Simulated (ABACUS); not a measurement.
**Run report: TlBr, geometry relaxation (part 1 of 2)**

The run: geometry relaxation of TlBr (Pm-3m, 2 atoms in the cell). Method and program: Kohn-Sham DFT of a periodic cell, PBE, SSSP 1.3 efficiency PBE, no spin polarisation (ABACUS 3.10.1).

The structure derives from an entry of the Crystallography Open Database.

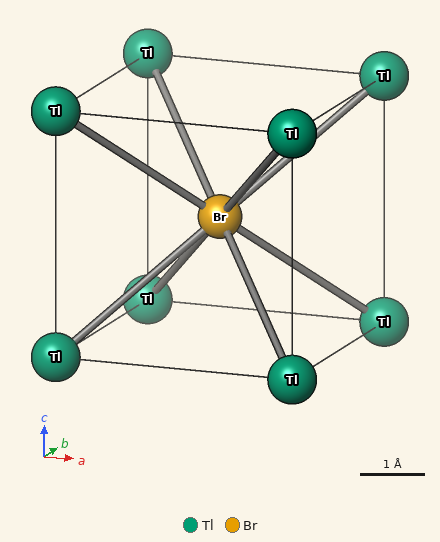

*The starting structure (ball-and-stick view of the cell of the calculation, seen slightly off an axis).*

**Summary**

| quantity | value |
| --- | --- |
| outcome | converged |
| space group (tolerance 0.01 Å) | Pm-3m (221) |
| electrons treated | 20 |
| free energy | −2611.4357 eV |
| Fermi energy | 5.683 eV |
| gap on the k-point mesh | 1.98 eV |
| pressure | 0.03 GPa |
| final volume | 65.90 Å³ |
| largest force (length of the vector) at the end | under 0.001 eV/Å |
| final cell | a = 4.039 Å, b = 4.039 Å, c = 4.039 Å, α = 90.00°, β = 90.00°, γ = 90.00° |
| hardware | 4 threads of AMD EPYC (Zen 5), 16 GiB of memory available, shared host |

**Notes**

Spin–orbit coupling is left out, which matters for Tl.

**The input**
```python
"""Relaxation by an ASE optimiser with ABACUS as a small file-based calculator."""
import re
import subprocess
import spglib
from ase import Atoms
import numpy as np
from ase.calculators.calculator import Calculator, all_changes
from ase.filters import FrechetCellFilter
from ase.io import read
from ase.optimize import BFGSLineSearch
from ase.stress import full_3x3_to_voigt_6_stress
from ase.units import Bohr, GPa

atoms = read("TlBr.cif")
cell, frac, numbers = spglib.standardize_cell((atoms.cell[:], atoms.get_scaled_positions(), atoms.numbers), to_primitive=True, symprec=1e-4)
atoms = Atoms(numbers=numbers, cell=cell, scaled_positions=frac, pbc=True)  # the primitive cell
atoms = atoms[(-atoms.numbers).argsort(kind="stable")]  # ABACUS lists atoms element by element
pseudo = {'Tl': 'Tl_pbe_v1.2.uspp.F.UPF', 'Br': 'br_pbe_v1.4.uspp.F.UPF'}
orbital = {}
magmoms = None
kmesh = [6, 6, 6]
params = {
    'suffix': 'TlBr',
    'calculation': 'scf',
    'basis_type': 'pw',
    'pseudo_dir': './',
    'symmetry': 1,
    'dft_functional': 'pbe',
    'ecutwfc': 55,
    'pseudo_rcut': 10,
    'nspin': 1,
    'nbands': 14,
    'ks_solver': 'dav',
    'smearing_method': 'fd',
    'smearing_sigma': 0.00367493,
    'scf_thr': 1e-08,
    'scf_nmax': 100,
    'mixing_type': 'broyden',
    'mixing_beta': 0.7,
    'cal_force': 1,
    'cal_stress': 1,
    'ecutrho': 440,
    'kpar': 4,
}


def write_input(atoms):
    symbols = atoms.get_chemical_symbols()
    elements = list(dict.fromkeys(symbols))
    lines = ["ATOMIC_SPECIES"] + [f"{e} {atoms.get_masses()[symbols.index(e)]:.4f} {pseudo[e]}" for e in elements]
    if orbital:
        lines += ["", "NUMERICAL_ORBITAL"] + [orbital[e] for e in elements]
    lines += ["", "LATTICE_CONSTANT", f"{1 / Bohr:.10f}", "", "LATTICE_VECTORS"]
    lines += [" ".join(f"{x:.10f}" for x in v) for v in atoms.cell]
    lines += ["", "ATOMIC_POSITIONS", "Direct"]
    for e in elements:
        lines += ["", e, "0.0", str(symbols.count(e))]
        for i, p in enumerate(atoms.get_scaled_positions(wrap=False)):
            if symbols[i] == e:
                mag = "" if magmoms is None else " mag " + " ".join(str(x) for x in (magmoms[i] if isinstance(magmoms[i], list) else [magmoms[i]]))
                lines.append(" ".join(f"{x:.10f}" for x in p) + " 1 1 1" + mag)
    open("STRU", "w").write("\n".join(lines) + "\n")
    open("KPT", "w").write("K_POINTS\n0\nGamma\n%d %d %d 0 0 0\n" % tuple(kmesh))
    open("INPUT", "w").write("INPUT_PARAMETERS\n" + "".join(f"{k:<20s}{v}\n" for k, v in params.items()))


class Abacus(Calculator):
    implemented_properties = ["energy", "free_energy", "forces", "stress"]

    def calculate(self, atoms=None, properties=("energy",), system_changes=all_changes):
        super().calculate(atoms, properties, system_changes)
        write_input(self.atoms)
        subprocess.run(['mpirun', '-np', '4', 'abacus'], check=True)
        log = open("OUT.TlBr/running_scf.log").read()
        if "charge density convergence is achieved" not in log:
            raise RuntimeError("SCF not converged")
        rows = lambda title, n: np.array([l.split()[-3:] for l in log.split(title)[-1].split("\n")[2:2 + n]], float)
        energy = float(re.findall(r"FINAL_ETOT_IS (\S+)", log)[-1])
        stress = -rows("TOTAL-STRESS", 3) / 10 * GPa  # ABACUS prints kbar, compression positive
        self.results = dict(energy=energy, free_energy=energy, forces=rows("TOTAL-FORCE", len(self.atoms)), stress=full_3x3_to_voigt_6_stress(stress))


atoms.calc = Abacus()
opt = BFGSLineSearch(FrechetCellFilter(atoms), logfile="opt.log", trajectory="relax.traj")
print("optimiser converged:", opt.run(fmax=0.02, steps=60))
```

**File TlBr.cif**
```
data_TlBr
_cell_length_a 3.98000000
_cell_length_b 3.98000000
_cell_length_c 3.98000000
_cell_angle_alpha 90.00000000
_cell_angle_beta 90.00000000
_cell_angle_gamma 90.00000000
_space_group_name_H-M_alt 'Pm-3m'
_space_group_name_Hall '-P 4 2 3'
_space_group_IT_number 221
loop_
_space_group_symop_operation_xyz
'x,y,z'
'-x,-y,-z'
'-y,x,z'
'y,-x,-z'
'-x,-y,z'
'x,y,-z'
'y,-x,z'
'-y,x,-z'
'x,-y,-z'
'-x,y,z'
'-y,-x,-z'
'y,x,z'
'-x,y,-z'
'x,-y,z'
'y,x,-z'
'-y,-x,z'
'z,x,y'
'-z,-x,-y'
'z,-y,x'
'-z,y,-x'
'z,-x,-y'
'-z,x,y'
'z,y,-x'
'-z,-y,x'
'-z,x,-y'
'z,-x,y'
'-z,-y,-x'
'z,y,x'
'-z,-x,y'
'z,x,-y'
'-z,y,x'
'z,-y,-x'
'y,z,x'
'-y,-z,-x'
'x,z,-y'
'-x,-z,y'
'-y,z,-x'
'y,-z,x'
'-x,z,y'
'x,-z,-y'
'-y,-z,x'
'y,z,-x'
'-x,-z,-y'
'x,z,y'
'y,-z,-x'
'-y,z,x'
'x,-z,y'
'-x,z,-y'
loop_
_atom_site_label
_atom_site_type_symbol
_atom_site_symmetry_multiplicity
_atom_site_Wyckoff_symbol
_atom_site_fract_x
_atom_site_fract_y
_atom_site_fract_z
_atom_site_occupancy
Tl1 Tl 1 a 0.0000000000 0.0000000000 0.0000000000 1
Br1 Br 1 b 0.5000000000 0.5000000000 0.5000000000 1
```

**File INPUT**
```
INPUT_PARAMETERS
suffix              TlBr
calculation         scf
basis_type          pw
pseudo_dir          ./
symmetry            1
dft_functional      pbe
ecutwfc             55
pseudo_rcut         10
nspin               1
nbands              14
ks_solver           dav
smearing_method     fd
smearing_sigma      0.00367493
scf_thr             1e-08
scf_nmax            100
mixing_type         broyden
mixing_beta         0.7
cal_force           1
cal_stress          1
ecutrho             440
kpar                4
```

**File STRU**
```
ATOMIC_SPECIES
Tl 204.3800 Tl_pbe_v1.2.uspp.F.UPF
Br 79.9040 br_pbe_v1.4.uspp.F.UPF

LATTICE_CONSTANT
1.8897261258

LATTICE_VECTORS
4.0392316498 0.0000000000 0.0000000000
0.0000000000 4.0392316498 0.0000000000
0.0000000000 0.0000000000 4.0392316498

ATOMIC_POSITIONS
Direct

Tl
0.0
1
0.0000000000 0.0000000000 0.0000000000 1 1 1

Br
0.0
1
0.5000000000 0.5000000000 0.5000000000 1 1 1
```

**File KPT**
```
K_POINTS
0
Gamma
6 6 6 0 0 0
```

Launch command:
```bash
OMP_NUM_THREADS=1 python run_abacus.py > log
```

**Output**
```
ABACUS v3.10.1

               Atomic-orbital Based Ab-initio Computation at UStc

 ------------------------------------------------------------------------------------

 READING GENERAL INFORMATION
                           global_out_dir = OUT.TlBr/
                           global_in_card = INPUT
                               pseudo_dir = ./
                              orbital_dir =
                                    DSIZE = 4
                                    GSIZE = 1

 READING UNITCELL INFORMATION
                                    ntype = 2
                  lattice constant (Bohr) = 1.88973
              lattice constant (Angstrom) = 1

 READING ATOM TYPE 1
                               atom label = Tl
                      L=0, number of zeta = 1
                      L=1, number of zeta = 1
                      L=2, number of zeta = 1
             number of atom for this type = 1

 READING ATOM TYPE 2
                               atom label = Br
                      L=0, number of zeta = 1
                      L=1, number of zeta = 1
                      L=2, number of zeta = 1
             number of atom for this type = 1

                        TOTAL ATOM NUMBER = 2
DIRECT COORDINATES
    atom                   x                   y                   z     mag                  vx                  vy                  vz
taud_Tl1            0.0000000000        0.0000000000        0.0000000000  0.0000        0.0000000000        0.0000000000        0.0000000000
taud_Br1            0.5000000000        0.5000000000        0.5000000000  0.0000        0.0000000000        0.0000000000        0.0000000000

                          Volume (Bohr^3) = 444.726
                             Volume (A^3) = 65.9016

 Lattice vectors: (Cartesian coordinate: in unit of a_0)
             +4.03923                  +0                  +0
                   +0            +4.03923                  +0
                   +0                  +0            +4.03923
 Reciprocal vectors: (Cartesian coordinate: in unit of 2 pi/a_0)
            +0.247572                  -0                  +0
                   -0           +0.247572                  -0
                   +0                  -0           +0.247572
 The esolver type has been set to : ksdft_pw

                PAO radial cut off (Bohr) = 10

 Read in pseudopotential file is Tl_pbe_v1.2.uspp.F.UPF
                     pseudopotential type = US
          exchange-correlation functional = PBE
                 nonlocal core correction = 1
                        valence electrons = 13
                                     lmax = 2
                           number of zeta = 3
                     number of projectors = 6
                           L of projector = 0
                           L of projector = 0
                           L of projector = 1
                           L of projector = 1
                           L of projector = 2
                           L of projector = 2
                PAO radial cut off (Bohr) = 10

 Read in pseudopotential file is br_pbe_v1.4.uspp.F.UPF
                     pseudopotential type = US
          exchange-correlation functional = PBE
                 nonlocal core correction = 1
                        valence electrons = 7
                                     lmax = 2
                           number of zeta = 2
                     number of projectors = 6
                           L of projector = 0
                           L of projector = 0
                           L of projector = 1
                           L of projector = 1
                           L of projector = 2
                           L of projector = 2
     initial pseudo atomic orbital number = 13

 SETUP THE ELECTRONS NUMBER
            electron number of element Tl = 13
      total electron number of element Tl = 13
            electron number of element Br = 7
      total electron number of element Br = 7
            AUTOSET number of electrons:  = 20
                           occupied bands = 10
                                   NBANDS = 14
                                   NLOCAL = 18

%%%%%%%%%%%%%%%%%%%%%%%%%%%%%%%%%%%%%%%%%%%%%%%%%%%%%%%%%%%%%%%%%%%%%%%%%%%%%%%%%%%%%%%%%%%%%%%%%%%%%%%%%%
 Warning: the number of valence electrons in pseudopotential > 3 for Tl: [Xe] 4f14 5d10 6s2 6p1
 Pseudopotentials with additional electrons can yield (more) accurate outcomes, but may be less efficient.
 If you're confident that your chosen pseudopotential is appropriate, you can safely ignore this warning.
%%%%%%%%%%%%%%%%%%%%%%%%%%%%%%%%%%%%%%%%%%%%%%%%%%%%%%%%%%%%%%%%%%%%%%%%%%%%%%%%%%%%%%%%%%%%%%%%%%%%%%%%%%

 SETUP THE PLANE WAVE BASIS
 energy cutoff for charge/potential (unit:Ry) = 220
            fft grid for charge/potential = [ 40, 40, 40 ]
                        fft grid division = [ 1, 1, 1 ]
        big fft grid for charge/potential = [ 54, 54, 54 ]
                                     nbxx = 157464
                                     nrxx = 64000

 SETUP PLANE WAVES FOR CHARGE/POTENTIAL
                    number of plane waves = 24405
                         number of sticks = 1009

 PARALLEL PW FOR CHARGE/POTENTIAL
     PROC   COLUMNS(POT)             PW
        1           1009          24405
 --------------- sum -------------------
        1           1009          24405
                            number of |g| = 273
                                  max |g| = 19.8585
                                  min |g| = 0

 energy cutoff for dense charge/potential (unit:Ry) = 440
      fft grid for dense charge/potential = [ 54, 54, 54 ]
                                     nrxx = 157464

 SETUP PLANE WAVES FOR dense CHARGE/POTENTIAL
                    number of plane waves = 69239
                         number of sticks = 2029

 PARALLEL PW FOR dense CHARGE/POTENTIAL
     PROC   COLUMNS(POT)             PW
        1           2029          69239
 --------------- sum -------------------
        1           2029          69239
                            number of |g| = 543
                                  max |g| = 39.7784
                                  min |g| = 0

----------- Double Check Mixing Parameters Begin ------------
mixing_type: broyden
mixing_beta: 0.7
mixing_gg0: 1
mixing_gg0_min: 0.1
mixing_ndim: 8
----------- Double Check Mixing Parameters End ------------

 LATTICE VECTORS: (CARTESIAN COORDINATE: IN UNIT OF A0)
             +4.03923                  +0                  +0
                   +0            +4.03923                  +0
                   +0                  +0            +4.03923
                       right hand lattice = 1
                                   NORM_A = 4.03923
                                   NORM_B = 4.03923
                                   NORM_C = 4.03923
                           ALPHA (DEGREE) = 90
                           BETA  (DEGREE) = 90
                           GAMMA (DEGREE) = 90

 The lattice vectors have been changed (STRU_SIMPLE.cif)

(for optimal symmetric configuration:)
                             BRAVAIS TYPE = 1
                     BRAVAIS LATTICE NAME = 01. Cubic P (simple)
                                    ibrav = 1
                                    IBRAV = 1
                                  BRAVAIS = SIMPLE CUBIC
                       LATTICE CONSTANT A = 4.03923
Original cell was already a primitive cell.
                        ROTATION MATRICES = 48
              PURE POINT GROUP OPERATIONS = 48
                   SPACE GROUP OPERATIONS = 48
                              POINT GROUP = O_h
               POINT GROUP IN SPACE GROUP = O_h

 SETUP K-POINTS
                                    nspin = 1
                   Input type of k points = Monkhorst-Pack(Gamma)
                                   nkstot = 216
                       right hand lattice = 1
(for reciprocal lattice: )
                             BRAVAIS TYPE = 1
                     BRAVAIS LATTICE NAME = 01. Cubic P (simple)
                                    ibrav = 1
                       right hand lattice = 1
(for k-lattice: )
                             BRAVAIS TYPE = 1
                     BRAVAIS LATTICE NAME = 01. Cubic P (simple)
                                    ibrav = 1
                       right hand lattice = 1
                        ROTATION MATRICES = 48
                               nkstot_ibz = 20
K-POINTS REDUCTION ACCORDING TO SYMMETRY
     IBZ    DIRECT_X    DIRECT_Y    DIRECT_Z  WEIGHT  ibz2bz
       1  0.00000000  0.00000000  0.00000000  0.0046       0
       2  0.16666667  0.00000000  0.00000000  0.0278       1
       3  0.33333333  0.00000000  0.00000000  0.0278       2
       4  0.50000000  0.00000000  0.00000000  0.0139       3
       5  0.16666667  0.16666667  0.00000000  0.0556       7
       6  0.33333333  0.16666667  0.00000000  0.1111       8
       7  0.50000000  0.16666667  0.00000000  0.0556       9
       8  0.33333333  0.33333333  0.00000000  0.0556      14
       9  0.50000000  0.33333333  0.00000000  0.0556      15
      10  0.50000000  0.50000000  0.00000000  0.0139      21
      11  0.16666667  0.16666667  0.16666667  0.0370      43
      12  0.33333333  0.16666667  0.16666667  0.1111      44
      13  0.50000000  0.16666667  0.16666667  0.0556      45
      14  0.33333333  0.33333333  0.16666667  0.1111      50
      15  0.50000000  0.33333333  0.16666667  0.1111      51
      16  0.50000000  0.50000000  0.16666667  0.0278      57
      17  0.33333333  0.33333333  0.33333333  0.0370      86
      18  0.50000000  0.33333333  0.33333333  0.0556      87
      19  0.50000000  0.50000000  0.33333333  0.0278      93
      20  0.50000000  0.50000000  0.50000000  0.0046     129

                               nkstot now = 20
[... K-POINTS DIRECT COORDINATES: 20 rows ...]

           k-point number in this process = 5
       minimum distributed K point number = 5
[... stars of the k points ...]

[... K-POINTS CARTESIAN COORDINATES: 5 rows ...]

[... K-POINTS DIRECT COORDINATES: 5 rows ...]

 SETUP PLANE WAVES FOR WAVE FUNCTIONS
     energy cutoff for wavefunc (unit:Ry) = 55
              fft grid for wave functions = [ 40, 40, 40 ]
                    number of plane waves = 3695
                         number of sticks = 293

 PARALLEL PW FOR WAVE FUNCTIONS
     PROC   COLUMNS(POT)             PW
        1            293           3695
 --------------- sum -------------------
        1            293           3695
```
